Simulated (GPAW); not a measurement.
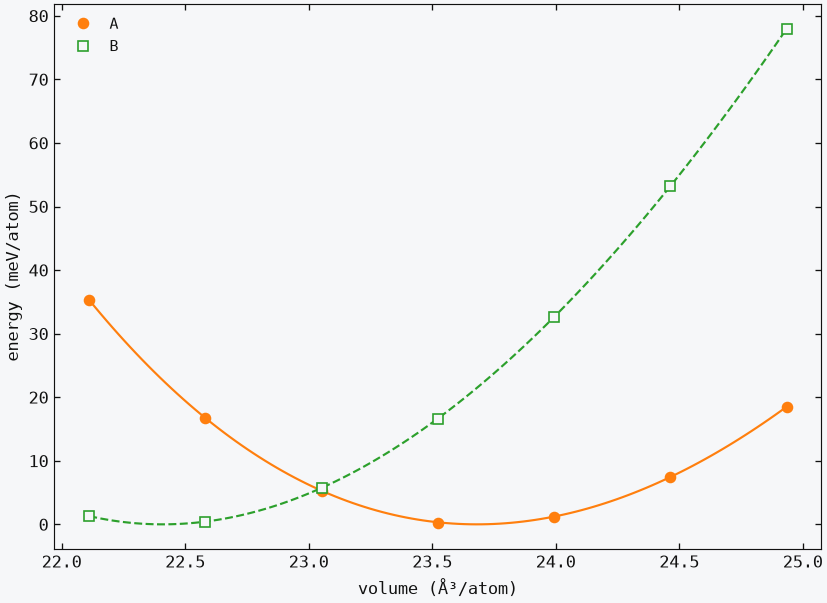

The figure compares two calculations of the energy against volume, each curve from its own zero. The first is for Hf, space group Im-3m (No. 229).

The cell holds 1 atom.

Computed with GPAW 26.7.0: PAW DFT in plane waves, on a grid or in atomic orbitals, no spin polarisation; energies at scaled volumes of the given cell, shape and fractions fixed, counted from the fit's minimum, third-order Birch-Murnaghan fit. Level: PBE.

- k mesh: 10×10×10
- occupations: Fermi–Dirac
- smearing width: 0.05 eV
- potentials: GPAW PAW data sets (gpaw data 1.2.1)
- wave cutoff: 600 eV
- program settings: basis pw

In the second, the level changes from PBE to vdW-DF2.

### Which of A and B is the second calculation, and what did the change do?

A. The equilibrium volume rises from 22.41 to 23.68 Å³/atom (+5.7 %) and the bulk modulus falls from 104 to 97 GPa (−6.7 %).

V0 and the bulk modulus come from third-order Birch–Murnaghan fits.

Wall-clock times: PBE equation of state, 67 s; vdW-DF2 equation of state, 76 s. They ran on one thread of Arm Neoverse V1. Each time covers all that its run computed. The hosts were shared, so the times are rough.
